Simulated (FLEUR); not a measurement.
# Energy of ScS along an even scaling of the cell

System: ScS (2 atoms in the cell).
Method: Kohn-Sham DFT of a periodic cell, WC, all-electron, no spin polarisation (FLEUR MaX-R8.1 (later development tree)).

The 5 runs differ only in the geometry, by an even scaling of the cell at fixed fractional positions. The structure derives from an entry of the Crystallography Open Database.

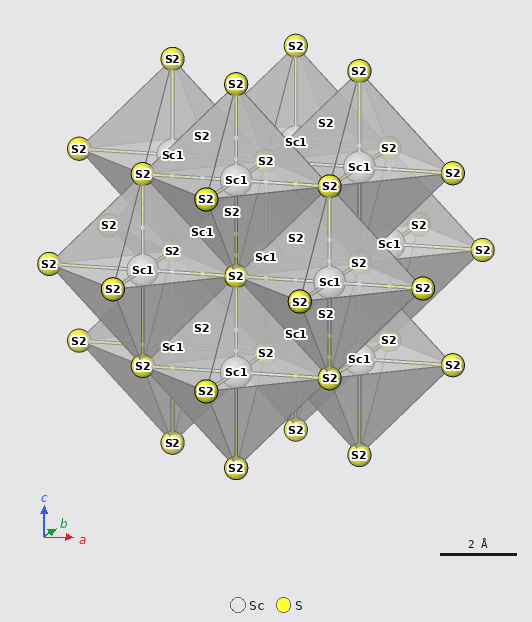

Figure 1. The structure of run 3 (polyhedral view of the cell 4 times as large as that of the calculation, set on its symmetry axes, seen slightly off an axis; polyhedra are completed across the faces of the cell; atoms are numbered from 1 in the order of the input).

### Input of run 3
```
<?xml version="1.0" encoding="UTF-8" standalone="no"?>
<fleurInput fleurInputVersion="0.39">
   <comment>
      ScS                                                                                                 
   </comment>
   <calculationSetup>
      <cutoffs Kmax="4.76" Gmax="14.7" GmaxXC="14.7" numbands="0"/>
      <scfLoop itmax="60" minDistance="0.00001" maxIterBroyd="15" imix="Anderson" alpha="0.05" precondParam="0.0" spinf="2.0" sdNocoIR="T"/>
      <coreElectrons ctail="T" frcor="F" kcrel="0" coretail_lmax="0"/>
      <xcFunctional name="wc" relativisticCorrections="F"/>
      <magnetism jspins="1"/>
      <soc l_soc="F" theta="0.0" phi="0.0" spav="F"/>
      <expertModes spex="0" secvar="F"/>
      <geometryOptimization l_f="F" forcealpha="1.0" forcemix="BFGS" epsdisp="0.00001" epsforce="0.00001"/>
      <ldaU l_linMix="F" mixParam="0.05" spinf="1.0"/>
   </calculationSetup>
   <cell>
      <bzIntegration valenceElectrons="17.0" mode="hist" fermiSmearingEnergy="0.00183747">
         <kPointListSelection listName="default-1"/>
         <!-- k-points included here -->
         <xi:include xmlns:xi="http://www.w3.org/2001/XInclude" href="kpts.xml"> </xi:include>
      </bzIntegration>
      <!-- symmetry operations included here -->
      <xi:include xmlns:xi="http://www.w3.org/2001/XInclude" href="sym.xml"> </xi:include>
      <bulkLattice scale="1.0000000000">
         <bravaisMatrix>
            <row-1>    0.0000000000000000     4.8811625798418001     4.8811625798418001</row-1>
            <row-2>    4.8811625798418001     0.0000000000000000     4.8811625798418001</row-2>
            <row-3>    4.8811625798418001     4.8811625798418001     0.0000000000000000</row-3>
         </bravaisMatrix>
      </bulkLattice>
   </cell>
   <atomSpecies>
      <species name="Scandium (Sc)" element="Sc" atomicNumber="21">
         <mtSphere radius="2.33" gridPoints="793" logIncrement="0.015"/>
         <atomicCutoffs lmax="10" lnonsphr="8"/>
         <electronConfig flipSpins="F">
            <coreConfig>(1s1/2) (2s1/2) (2p1/2) (2p3/2)</coreConfig>
            <valenceConfig>(3s1/2) (3p1/2) (3p3/2) (4s1/2) (3d3/2) (3d5/2)</valenceConfig>
            <stateOccupation state="(3d3/2)" spinUp="0.200000" spinDown="0.200000"/>
            <stateOccupation state="(3d5/2)" spinUp="0.300000" spinDown="0.300000"/>
         </electronConfig>
         <energyParameters s="4" p="4" d="3" f="4"/>
         <lo type="SCLO" l="0" n="3" eDeriv="0"/>
         <lo type="SCLO" l="1" n="3" eDeriv="0"/>
         <lo type="SCLO" l="1" n="3" eDeriv="1"/>
         <lo type="SCLO" l="2" n="3" eDeriv="2"/>
         <lo type="SCLO" l="3" n="4" eDeriv="2"/>
      </species>
      <species name="Sulfur (S)" element="S" atomicNumber="16">
         <mtSphere radius="2.06" gridPoints="701" logIncrement="0.017"/>
         <atomicCutoffs lmax="8" lnonsphr="6"/>
         <electronConfig flipSpins="F">
            <coreConfig>(1s1/2) (2s1/2) (2p1/2) (2p3/2)</coreConfig>
            <valenceConfig>(3s1/2) (3p1/2) (3p3/2)</valenceConfig>
            <stateOccupation state="(3p1/2)" spinUp="0.666667" spinDown="0.666667"/>
            <stateOccupation state="(3p3/2)" spinUp="1.333333" spinDown="1.333333"/>
         </electronConfig>
         <energyParameters s="3" p="3" d="3" f="4"/>
         <lo type="SCLO" l="0" n="3" eDeriv="2"/>
         <lo type="SCLO" l="1" n="3" eDeriv="2"/>
         <lo type="SCLO" l="2" n="3" eDeriv="2"/>
         <lo type="SCLO" l="3" n="4" eDeriv="2"/>
      </species>
   </atomSpecies>
   <atomGroups>
      <atomGroup species="Scandium (Sc)">
         <relPos label="                   1">1.000/2.000 1.000/2.000 1.000/2.000</relPos>
         <force calculate="T" relaxXYZ="TTT"/>
      </atomGroup>
      <atomGroup species="Sulfur (S)">
         <relPos label="                   2">.0000000000 .0000000000 .0000000000</relPos>
         <force calculate="T" relaxXYZ="TTT"/>
      </atomGroup>
   </atomGroups>
   <output dos="F" band="F" slice="F">
      <checks vchk="F" cdinf="F"/>
      <bandDOS minEnergy="-.5*Htr" maxEnergy="0.5*Htr" sigma="0.015" storeEVData="T"/>
      <vacuumDOS vacdos="F" integ="F" star="F" nstars="0" locx1="0.0" locy1="0.0" locx2="0.0" locy2="0.0" nstm="0" tworkf="0.0"/>
      <unfoldingBand unfoldBand="F" supercellX="1" supercellY="1" supercellZ="1"/>
      <plotting iplot="0" polar="F">
         <plot TwoD="T" vec1="  1.0  0.0  0.0" vec2="  0.0  1.0  0.0" vec3="  0.0  0.0  1.0" zero="  0.0  0.0  0.0" file="plot"/>
      </plotting>
      <chargeDensitySlicing numkpt="0" minEigenval="0.0" maxEigenval="0.0" nnne="0" pallst="F"/>
      <specialOutput eonly="F"/>
      <moessbauerParams electricFieldGradient="T" isomerShift="T" coreHyperfine="T" valenceHyperfine="T"/>
      <magneticCircularDichroism mcd="F" energyLo="-10.0" energyUp="0.0"/>
   </output>
  <!-- We include the file relax.xml here to enable relaxations (see documentation) -->
  <xi:include xmlns:xi="http://www.w3.org/2001/XInclude" href="relax.xml"> <xi:fallback/> </xi:include>
</fleurInput>
```

Command:
```bash
inpgen -f crystal.txt -profile fastHighL; fleur_MPI
```

Run 2 has the same physical settings and fractional positions; its lattice vectors (Å) are:
```
   0.000000    2.548090    2.548090
   2.548090    0.000000    2.548090
   2.548090    2.548090    0.000000
```

### Results, with one run withheld

```tsv
run	volume per atom (Å³)	free energy per atom, from the lowest run given (meV)
1	16.199	16.95
2	16.544	?
3	17.233	0.00
4	17.923	12.51
5	18.267	24.51
```

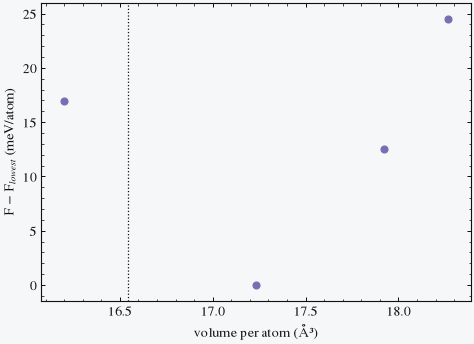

Figure 2. Free energy per atom of the runs given; the dotted line marks run 2.

Fit the runs given and predict run 2.

A quadratic polynomial in V^(−2/3) (the Birch–Murnaghan form), fitted to the 4 runs given, misses them by at most 0.02 meV per atom. With x = V^(−2/3) − 0.14907 Å⁻², it reads F = 1.1915 − 1924.7 x + 5.8019e+05 x² (meV per atom). At run 2 it gives 5.87 meV per atom, and the run itself gives 5.83. The fit has its minimum at 17.089 Å³ per atom, where V d²F/dV² gives 110 GPa: the bulk modulus at this level, since symmetry fixes the shape and the positions.

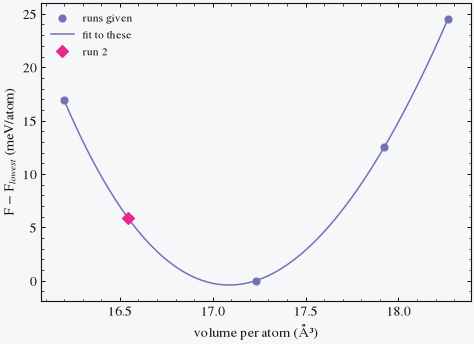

Figure 3. The fit and the withheld run.

### Output (run 2)
```
Welcome to FLEUR        (www.flapw.de)
      MaX-Release 8.1          (www.max-centre.eu)

 ========== k-point set info ==========
 Selected k-point list: default-1
 k-point list type: mesh
 9 x 9 x 9
 Number of k points: 35

 ------------Calculation Setup---------------------------
 Number of MPI-tasks      :            1
 Number of PE/node        :            1
 Number of OMP-threads    :            1
 Most efficient MPI parallelization for:
           1           5           7          35
 Additional eigenvalue parallelization possible
 Number of basis functions:          489
 Approximate size of matrices (H+S) per k-point:         0.004 GB
 --------------------------------------------------------

 Iteration:     1   Distance:       5.40322559 me/bohr^3

 Iteration:     2   Distance:       4.84195970 me/bohr^3

 Iteration:     3   Distance:       2.38016342 me/bohr^3

 Iteration:     4   Distance:       1.43009901 me/bohr^3

 Iteration:     5   Distance:       0.42866009 me/bohr^3

 Iteration:     6   Distance:       0.15946235 me/bohr^3

 Iteration:     7   Distance:       0.13214589 me/bohr^3

 Iteration:     8   Distance:       0.01454156 me/bohr^3

 Iteration:     9   Distance:       0.00495223 me/bohr^3

 Iteration:    10   Distance:       0.00182099 me/bohr^3

 Iteration:    11   Distance:       0.00034798 me/bohr^3

 Iteration:    12   Distance:       0.00010784 me/bohr^3

 Iteration:    13   Distance:       0.00000914 me/bohr^3

 ********************************************************************
 Run finished successfully
 Stop message:
   all done
 ********************************************************************
```

Notes: The cell holds an odd number of electrons but the run has no spin polarisation, so it comes out as a metal.

Time and hardware: 5 timed runs behind this (WC equation of state; inputs of 2 atoms) took 30 to 39 s of wall time each (median 36 s), on one thread of Arm Neoverse V2. The hosts were shared with other jobs, which can slow a run.
